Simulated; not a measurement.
## Geometry relaxation of Ba4Ti5O12 (part 3 of 3)

Continued. System: Ba4Ti5O12 (slab, 21 atoms in the cell). Method: DFT PBEsol, scalar-relativistic, plane waves, PAW, no spin polarisation; cutoff 420 eV, 6×6×1 k-mesh, Gaussian smearing of 0.05 eV. The structure derives from an entry of the Crystallography Open Database. It belongs to a series of runs on one base structure; here: (1 1 1) slab, atoms relaxed.

Geometry of the input (Å; fractional positions):
```
5.6142  0.0000  0.0000
-2.8071  4.8621  0.0000
0.0000  0.0000  24.1680
Ti 0.6667  0.3333  0.3103
Ba 0.0000  0.0000  0.3577
O  0.5000  0.5000  0.3577
O  0.5000  0.0000  0.3577
O  -0.0000  0.5000  0.3577
Ti 0.3333  0.6667  0.4052
Ba 0.6667  0.3333  0.4526
O  0.1667  0.8333  0.4526
O  0.1667  0.3333  0.4526
O  0.6667  0.8333  0.4526
Ti 0.0000  0.0000  0.5000
Ba 0.3333  0.6667  0.5474
O  0.8333  0.1667  0.5474
O  0.8333  0.6667  0.5474
O  0.3333  0.1667  0.5474
Ti 0.6667  0.3333  0.5948
Ba 0.0000  0.0000  0.6423
O  0.5000  0.5000  0.6423
O  0.5000  0.0000  0.6423
O  -0.0000  0.5000  0.6423
Ti 0.3333  0.6667  0.6897
```

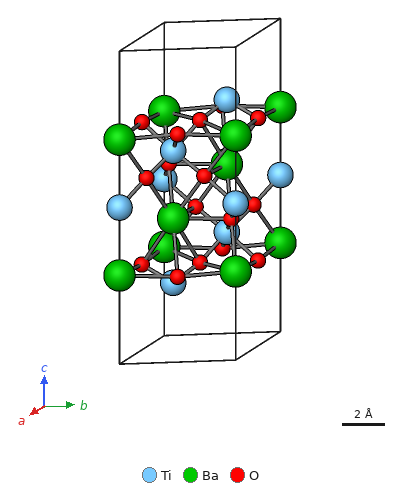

Figure 1. The geometry at step 5 of the log (ball-and-stick view of the cell of the calculation, with the vacuum cut short, seen slightly off an axis).

## Trajectory as extended XYZ, continued
```
21
Lattice="5.6142 0.0000 0.0000 -2.8071 4.8621 0.0000 0.0000 0.0000 24.1680" Properties=species:S:1:pos:R:3:forces:R:3 step=2 energy=-42578.49912
Ti    2.8071    1.6207    7.6839    0.0000   0.0000   3.2234
Ba    0.0000    0.0000    8.8443    0.0000   0.0000  -0.5773
O     1.3762    2.4468    8.5886    1.4103  -0.8143  -1.2176
O     2.8071   -0.0316    8.5886    0.0000   1.6285  -1.2176
O    -1.3762    2.4468    8.5886   -1.4103  -0.8143  -1.2176
Ti    0.0000    3.2414    9.7774    0.0000   0.0000   0.4757
Ba    2.8071    1.6207   10.9827    0.0000   0.0000   0.2870
O    -1.4140    4.0578   10.9060    0.1863  -0.1076   0.0106
O     0.0000    1.6086   10.9060    0.0000   0.2152   0.0106
O     1.4140    4.0578   10.9060   -0.1863  -0.1076   0.0106
Ti    0.0000    0.0000   12.0840    0.0000   0.0000   0.0000
Ba    0.0000    3.2414   13.1853    0.0000   0.0000  -0.2871
O     4.2212    0.8043   13.2621   -0.1863   0.1076  -0.0106
O     2.8071    3.2535   13.2621    0.0000  -0.2152  -0.0106
O     1.3931    0.8043   13.2621    0.1863   0.1076  -0.0106
Ti    2.8071    1.6207   14.3906    0.0000   0.0000  -0.4757
Ba    0.0000    0.0000   15.3238    0.0000   0.0000   0.5774
O     1.4309    2.4152   15.5794   -1.4103   0.8143   1.2176
O     2.8071    0.0316   15.5794    0.0000  -1.6285   1.2176
O    -1.4309    2.4152   15.5794    1.4103   0.8143   1.2176
Ti    0.0000    3.2414   16.4841    0.0000   0.0000  -3.2234
21
Lattice="5.6142 0.0000 0.0000 -2.8071 4.8621 0.0000 0.0000 0.0000 24.1680" Properties=species:S:1:pos:R:3:forces:R:3 step=3 energy=-42578.94553
Ti    2.8071    1.6207    7.8732    0.0000   0.0000  -2.1965
Ba    0.0000    0.0000    8.7202    0.0000   0.0000   0.0875
O     1.4197    2.4217    8.5344   -1.2324   0.7115   0.5285
O     2.8071    0.0187    8.5344    0.0000  -1.4230   0.5285
O    -1.4197    2.4217    8.5344    1.2324   0.7115   0.5285
Ti    0.0000    3.2414    9.7378    0.0000   0.0000   0.7951
Ba    2.8071    1.6207   11.1356    0.0000   0.0000  -0.3808
O    -1.4258    4.0646   10.8480    0.3701  -0.2137   0.1345
O     0.0000    1.5950   10.8480    0.0000   0.4273   0.1345
O     1.4258    4.0646   10.8480   -0.3701  -0.2137   0.1345
Ti    0.0000    0.0000   12.0840    0.0000   0.0000   0.0001
Ba    0.0000    3.2414   13.0324    0.0000   0.0000   0.3810
O     4.2330    0.7975   13.3200   -0.3701   0.2137  -0.1345
O     2.8071    3.2671   13.3200    0.0000  -0.4274  -0.1345
O     1.3813    0.7975   13.3200    0.3701   0.2137  -0.1345
Ti    2.8071    1.6207   14.4302    0.0000   0.0000  -0.7952
Ba    0.0000    0.0000   15.4479    0.0000   0.0000  -0.0877
O     1.3874    2.4404   15.6337    1.2324  -0.7115  -0.5285
O     2.8071   -0.0187   15.6337    0.0000   1.4230  -0.5285
O    -1.3874    2.4404   15.6337   -1.2324  -0.7115  -0.5285
Ti    0.0000    3.2414   16.2948    0.0000   0.0000   2.1965
21
Lattice="5.6142 0.0000 0.0000 -2.8071 4.8621 0.0000 0.0000 0.0000 24.1680" Properties=species:S:1:pos:R:3:forces:R:3 step=4 energy=-42579.11381
Ti    2.8071    1.6207    7.7433    0.0000   0.0000   0.3541
Ba    0.0000    0.0000    8.7596    0.0000   0.0000  -0.3245
O     1.4001    2.4330    8.4831    0.0517  -0.0299   0.2800
O     2.8071   -0.0040    8.4831    0.0000   0.0597   0.2800
O    -1.4001    2.4330    8.4831   -0.0517  -0.0299   0.2800
Ti    0.0000    3.2414    9.9032    0.0000   0.0000  -1.7550
Ba    2.8071    1.6207   11.0149    0.0000   0.0000  -0.2001
O    -1.3998    4.0495   10.9069    0.0157  -0.0091   0.0353
O     0.0000    1.6251   10.9069    0.0000   0.0181   0.0353
O     1.3998    4.0495   10.9069   -0.0157  -0.0091   0.0353
Ti    0.0000    0.0000   12.0840    0.0000   0.0000  -0.0004
Ba    0.0000    3.2414   13.1531    0.0000   0.0000   0.1999
O     4.2069    0.8125   13.2611   -0.0157   0.0091  -0.0352
O     2.8071    3.2370   13.2611    0.0000  -0.0181  -0.0352
O     1.4073    0.8125   13.2611    0.0157   0.0091  -0.0352
Ti    2.8071    1.6207   14.2647    0.0000   0.0000   1.7556
Ba    0.0000    0.0000   15.4085    0.0000   0.0000   0.3246
O     1.4070    2.4290   15.6849   -0.0517   0.0298  -0.2801
O     2.8071    0.0040   15.6849    0.0000  -0.0597  -0.2801
O    -1.4070    2.4290   15.6849    0.0517   0.0298  -0.2801
Ti    0.0000    3.2414   16.4247    0.0000   0.0000  -0.3541
21
Lattice="5.6142 0.0000 0.0000 -2.8071 4.8621 0.0000 0.0000 0.0000 24.1680" Properties=species:S:1:pos:R:3:forces:R:3 step=5 energy=-42579.32044
Ti    2.8071    1.6207    7.8063    0.0000   0.0000  -0.1057
Ba    0.0000    0.0000    8.7115    0.0000   0.0000   0.1784
O     1.4000    2.4331    8.5442    0.0230  -0.0133  -0.1343
O     2.8071   -0.0041    8.5442    0.0000   0.0265  -0.1343
O    -1.4000    2.4331    8.5442   -0.0230  -0.0133  -0.1343
Ti    0.0000    3.2414    9.7982    0.0000   0.0000   0.2758
Ba    2.8071    1.6207   11.0073    0.0000   0.0000   0.3053
O    -1.3996    4.0494   10.8813   -0.1003   0.0579   0.0641
O     0.0000    1.6253   10.8813    0.0000  -0.1158   0.0641
O     1.3996    4.0494   10.8813    0.1003   0.0579   0.0641
Ti    0.0000    0.0000   12.0840    0.0000   0.0000   0.0000
Ba    0.0000    3.2414   13.1607    0.0000   0.0000  -0.3052
O     4.2067    0.8126   13.2868    0.1002  -0.0579  -0.0642
O     2.8071    3.2368   13.2868    0.0000   0.1158  -0.0642
O     1.4075    0.8126   13.2868   -0.1002  -0.0579  -0.0642
Ti    2.8071    1.6207   14.3698    0.0000   0.0000  -0.2758
Ba    0.0000    0.0000   15.4566    0.0000   0.0000  -0.1785
O     1.4071    2.4290   15.6238   -0.0230   0.0133   0.1344
O     2.8071    0.0041   15.6238    0.0000  -0.0265   0.1344
O    -1.4071    2.4290   15.6238    0.0230   0.0133   0.1344
Ti    0.0000    3.2414   16.3617    0.0000   0.0000   0.1057
21
Lattice="5.6142 0.0000 0.0000 -2.8071 4.8621 0.0000 0.0000 0.0000 24.1680" Properties=species:S:1:pos:R:3:forces:R:3 step=6 energy=-42579.34613
Ti    2.8071    1.6207    7.7951    0.0000   0.0000  -0.0003
Ba    0.0000    0.0000    8.7332    0.0000   0.0000   0.0225
O     1.3989    2.4337    8.5291    0.0188  -0.0109  -0.0159
O     2.8071   -0.0053    8.5291    0.0000   0.0217  -0.0159
O    -1.3989    2.4337    8.5291   -0.0188  -0.0109  -0.0159
Ti    0.0000    3.2414    9.8067    0.0000   0.0000  -0.0658
Ba    2.8071    1.6207   11.0432    0.0000   0.0000  -0.0382
O    -1.4031    4.0515   10.8847    0.0077  -0.0045   0.0307
O     0.0000    1.6212   10.8847    0.0000   0.0089   0.0307
O     1.4031    4.0515   10.8847   -0.0077  -0.0045   0.0307
Ti    0.0000    0.0000   12.0840    0.0000   0.0000   0.0000
Ba    0.0000    3.2414   13.1248    0.0000   0.0000   0.0382
O     4.2103    0.8106   13.2833   -0.0077   0.0045  -0.0307
O     2.8071    3.2409   13.2833    0.0000  -0.0089  -0.0307
O     1.4040    0.8106   13.2833    0.0077   0.0045  -0.0307
Ti    2.8071    1.6207   14.3613    0.0000   0.0000   0.0658
Ba    0.0000    0.0000   15.4349    0.0000   0.0000  -0.0225
O     1.4082    2.4284   15.6389   -0.0188   0.0109   0.0159
O     2.8071    0.0053   15.6389    0.0000  -0.0217   0.0159
O    -1.4082    2.4284   15.6389    0.0188   0.0109   0.0159
Ti    0.0000    3.2414   16.3729    0.0000   0.0000   0.0003
21
Lattice="5.6142 0.0000 0.0000 -2.8071 4.8621 0.0000 0.0000 0.0000 24.1680" Properties=species:S:1:pos:R:3:forces:R:3 step=7 energy=-42579.34713
Ti    2.8071    1.6207    7.7901    0.0000   0.0000  -0.0001
Ba    0.0000    0.0000    8.7366    0.0000   0.0000   0.0087
O     1.3996    2.4333    8.5253    0.0039  -0.0022  -0.0026
O     2.8071   -0.0046    8.5253    0.0000   0.0045  -0.0026
O    -1.3996    2.4333    8.5253   -0.0039  -0.0022  -0.0026
Ti    0.0000    3.2414    9.8026    0.0000   0.0000  -0.0057
Ba    2.8071    1.6207   11.0396    0.0000   0.0000  -0.0074
O    -1.4018    4.0507   10.8862   -0.0026   0.0015   0.0012
O     0.0000    1.6228   10.8862    0.0000  -0.0030   0.0012
O     1.4018    4.0507   10.8862    0.0026   0.0015   0.0012
Ti    0.0000    0.0000   12.0840    0.0000   0.0000   0.0000
Ba    0.0000    3.2414   13.1284    0.0000   0.0000   0.0074
O     4.2089    0.8114   13.2818    0.0026  -0.0015  -0.0012
O     2.8071    3.2393   13.2818    0.0000   0.0030  -0.0012
O     1.4054    0.8114   13.2818   -0.0026  -0.0015  -0.0012
Ti    2.8071    1.6207   14.3654    0.0000   0.0000   0.0057
Ba    0.0000    0.0000   15.4315    0.0000   0.0000  -0.0087
O     1.4075    2.4287   15.6427   -0.0039   0.0022   0.0026
O     2.8071    0.0046   15.6427    0.0000  -0.0045   0.0026
O    -1.4075    2.4287   15.6427    0.0039   0.0022   0.0026
Ti    0.0000    3.2414   16.3779    0.0000   0.0000   0.0001
```

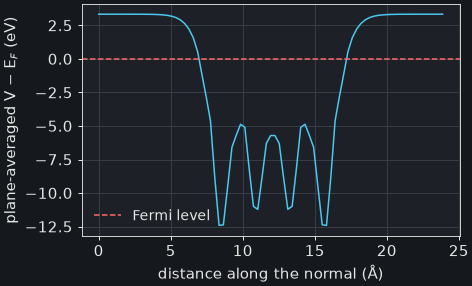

Figure 2. Plane average of the electrostatic potential energy of an electron across the cell, from the Fermi level. The vacuum level lies 3.34 eV above the Fermi level.

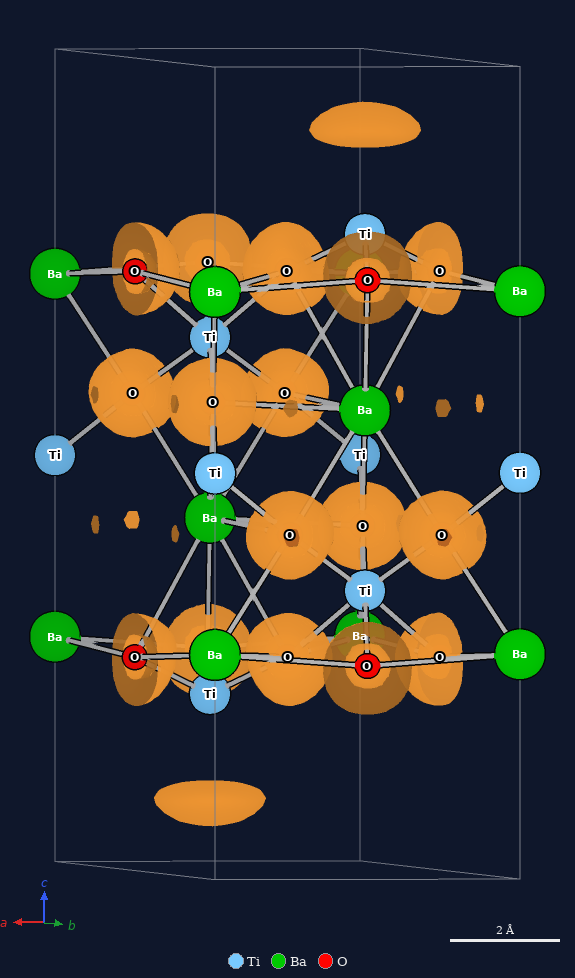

Figure 3. Isosurface of the ELF at 0.75 (orange), seen at an oblique angle. Only the valence region is drawn (cores and ρ < 0.01 e/Å³ removed). Sticks mark near contacts. Values along some short contacts: Ti–O (1.78 Å): the ELF is about 0.25 at the midpoint (no shared pair; the contact is polar). Ba–O (2.69 Å): the ELF is about 0.15 at the midpoint; no shared pair; the contact is polar. The fields are those of the smooth PAW valence density.

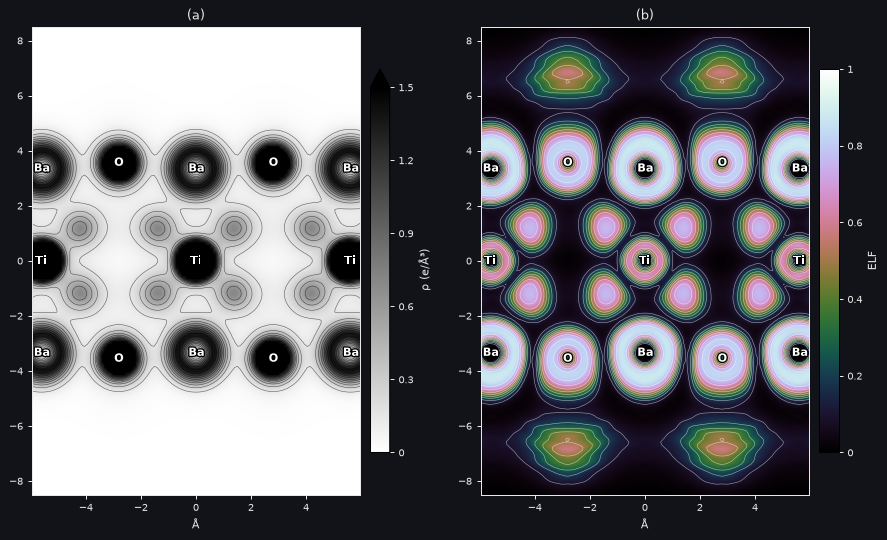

Figure 4. (a) valence electron density; (b) electron localisation function on the (11̄0) plane of the calculation cell, a cut from vacuum to vacuum. Atoms in the plane: Ba, O and Ti. Ba–O (2.82 Å): the density is about 0.2 e/Å³ at the midpoint; the ELF is about 0.15 at the midpoint (no shared pair; the contact is polar). The density dies away to nearly zero in the vacuum. The strong features right at Ba and Ti lie inside the PAW spheres (semicore, d or f shells) and say nothing about bonding.

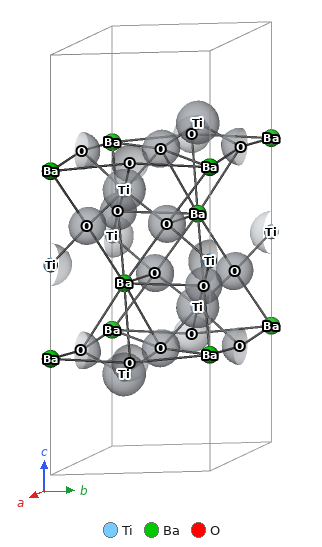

Figure 5. Isosurface of the valence charge density (pseudo) at 1.5 e/Å³ (grey), seen slightly off an axis. Sticks mark near contacts. At this value the density breaks into separate islands; it holds about 50 % of the electrons treated as valence (semicore included). It is pinched off along the Ti–O (1.78 Å), Ba–O (2.69 Å), Ti–O (1.95 Å) and Ti–O (2.02 Å) contacts. On the grid the lowest density along these lines, outside the cores, is 1.1 e/Å³ (Ti–O, 1.78 Å), 0.23 e/Å³ (Ba–O, 2.69 Å), 0.71 e/Å³ (Ti–O, 1.95 Å) and 0.59 e/Å³ (Ti–O, 2.02 Å).

## Results in brief

| quantity | value |
| --- | --- |
| outcome | converged |
| electrons treated | 172 |
| free energy | −42579.3471 eV |
| work function, top face | 3.34 eV |
| work function, bottom face | 3.34 eV |
| Fermi energy | 3.680 eV |
| gap on the k-point mesh | none (metallic) |
| final volume | 659.71 Å³ |
| work function (upper face) | 3.34 eV |
| largest force (length of the vector) at the end | 0.009 eV/Å |
| hardware | 2 threads of Arm Neoverse V1, 24 GiB of memory available, shared host |
| wall time | 6.7 min (CPU time 13 min) |
| peak memory | 1.3 GiB |

The program warns: the exchange-correlation potential is rough where the density is thin.
